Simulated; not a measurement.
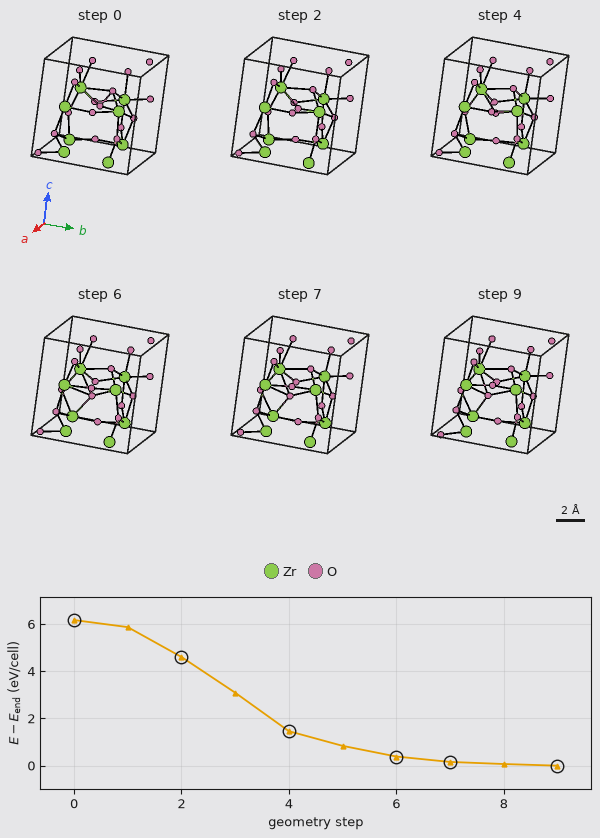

Frames of a relaxation of a defect cell of composition Zr8O17 (cell charge −2), marked on the history of the run. A ball-and-stick model of the cell of the calculation (origin shifted), seen slightly off an axis.

These are results of DFT PBE, scalar-relativistic, plane waves, PAW; settings changed, not measurements.

Input file:
```yaml
crystal:
  lattice:
    - [-4.2974406737, 0.0, -5.2917550988]
    - [5.1895663875, 5.242080104, -0.0119864078]
    - [5.1895663875, -5.242080104, -0.0119864078]
  atoms:
    - { symbol: Zr, position: [0.2088333458, 0.4461220496, 0.479238946] }
    - { symbol: Zr, position: [0.1953286379, 0.9455139527, 0.977123788] }
    - { symbol: Zr, position: [0.7042977287, 0.4805475166, 0.9344202036] }
    - { symbol: Zr, position: [0.7214543492, 1.0011281098, 0.4629746264] }
    - { symbol: Zr, position: [0.2916191779, 0.0150638831, 0.5517275347] }
    - { symbol: Zr, position: [0.2860544491, 0.5076408123, 0.0422056699] }
    - { symbol: Zr, position: [0.8017384646, 0.0581161005, 0.0153155335] }
    - { symbol: Zr, position: [0.7889481047, 0.5565689626, 0.5027304341] }
    - { symbol: O, position: [0.155315434, 0.6929860206, 0.5185358074] }
    - { symbol: O, position: [0.1526118737, 0.1963696249, 0.0230431497] }
    - { symbol: O, position: [0.6675050031, 0.0434075923, 0.6992536636] }
    - { symbol: O, position: [0.6510483907, 0.5321768147, 0.1839634194] }
    - { symbol: O, position: [0.979944587, 0.3952946583, 0.1314694901] }
    - { symbol: O, position: [0.9801513606, 0.8943337931, 0.6341273823] }
    - { symbol: O, position: [0.5214857479, 0.36443476, 0.5945000368] }
    - { symbol: O, position: [0.4958276414, 0.8897480272, 0.1246211552] }
    - { symbol: O, position: [0.4824536701, 0.1381484933, 0.8893539971] }
    - { symbol: O, position: [0.4811213771, 0.6390479374, 0.3874050011] }
    - { symbol: O, position: [0.0149874046, 0.1014577923, 0.3563407413] }
    - { symbol: O, position: [0.0114479251, 0.5996546847, 0.8548832281] }
    - { symbol: O, position: [0.316353447, 0.4247575329, 0.7780131062] }
    - { symbol: O, position: [0.3518107037, 0.9828782016, 0.3083418843] }
    - { symbol: O, position: [0.8535183365, 0.8048230046, 0.9677960643] }
    - { symbol: O, position: [0.8430173641, 0.3080309472, 0.4609560978] }
    - { symbol: O, position: [0.4695682053, 0.7754133081, 0.9449838752] }
  host:
    lattice:
      - [5.1895663875, 0.0, -0.0119864078]
      - [0.0, 5.242080104, 0.0]
      - [-0.8921257138, 0.0, 5.3037415067]
    atoms:
      - { symbol: Zr, position: [0.7242321903, 0.9562064286, 0.7899661605] }
      - { symbol: Zr, position: [0.7242321903, 0.5437935714, 0.2899661605] }
      - { symbol: Zr, position: [0.2757678097, 0.4562064286, 0.7100338395] }
      - { symbol: Zr, position: [0.2757678097, 0.0437935714, 0.2100338395] }
      - { symbol: O, position: [0.0649840482, 0.1736495589, 0.850001816] }
      - { symbol: O, position: [0.0649840482, 0.3263504411, 0.350001816] }
      - { symbol: O, position: [0.5490158773, 0.256754015, 0.0244693241] }
      - { symbol: O, position: [0.4509841227, 0.756754015, 0.4755306759] }
      - { symbol: O, position: [0.5490158773, 0.243245985, 0.5244693241] }
      - { symbol: O, position: [0.4509841227, 0.743245985, 0.9755306759] }
      - { symbol: O, position: [0.9350159518, 0.6736495589, 0.649998184] }
      - { symbol: O, position: [0.9350159518, 0.8263504411, 0.149998184] }
total_charge: -2
basis:
  ecutwfc: 420
  xc_grid: 2
kpoints:
  mp_grid: { grid: [2, 2, 2], shift: [0.5, 0.5, 0.5] }
hamiltonian:
  xc: pbe
scf:
  occupations: { method: gaussian, width: 0.02 }
  mixing: { algorithm: anderson, beta: 0.001, ndim: 1 }
  max_iter: 100
output:
  forces: true
  eigenvalues: true
relax:
  adjacent_minimum: "off"
  f_tol: 0.03
  max_steps: 40
```

Run as
```bash
dft run input.yaml --threads 8 --pin off --max-ram 16384MiB --backend cpu --events-out ev --progress --plain --runs-dir out
```

### What happens along the run?

The run was cut off at its time limit before the relaxation converged, so the last structure is only a point on the way. The input was poor on purpose: mixing far too weak. Over 9 geometry steps the energy falls by 6.172 eV per cell of the calculation. The largest force component goes from 2.5 to 0.14 eV/Å. The largest move is that of O25, 1.23 Å along [0 −1 −1]. Largest moves by element: O 1.23 Å, Zr 0.31 Å. The lattice vectors keep their values. Some distances before and after: Zr1–O25 3.387 → 2.084 Å, O16–O25 1.461 → 2.607 Å, Zr4–O21 3.453 → 2.324 Å, Zr3–O21 2.196 → 3.066 Å. New near contacts form: Zr1–O25 (3.39 → 2.08 Å), Zr3–O25 (3.24 → 2.45 Å), Zr4–O21 (3.45 → 2.32 Å). Near contacts open: Zr3–O21 (2.20 → 3.07 Å). Bond angles that change, for instance: Zr6–O25–Zr7 148.4° → 109.9°, Zr1–O21–Zr6 141.0° → 113.8°, Zr3–O23–Zr7 144.4° → 128.4°. The run took 4.4 min on 8 threads of Arm Neoverse V1, with other jobs on the host, peak memory 1.3 GiB. From step 0 to 2: O25 moves most (0.26 Å), energy −1.564 eV per cell of the calculation. From step 2 to 4: O25 moves most (0.39 Å), energy −3.147 eV per cell of the calculation. From step 4 to 6: O25 moves most (0.40 Å), energy −1.074 eV per cell of the calculation. From step 6 to 7: O21 moves most (0.20 Å), energy −0.229 eV per cell of the calculation. From step 7 to 9: O21 moves most (0.40 Å), energy −0.159 eV per cell of the calculation.

Limits of the set-up: the periodic images lie only 6.8 Å apart, so the values are limited by the cell's size; the cell is charged, on a uniform background, and energies carry no finite-size correction.
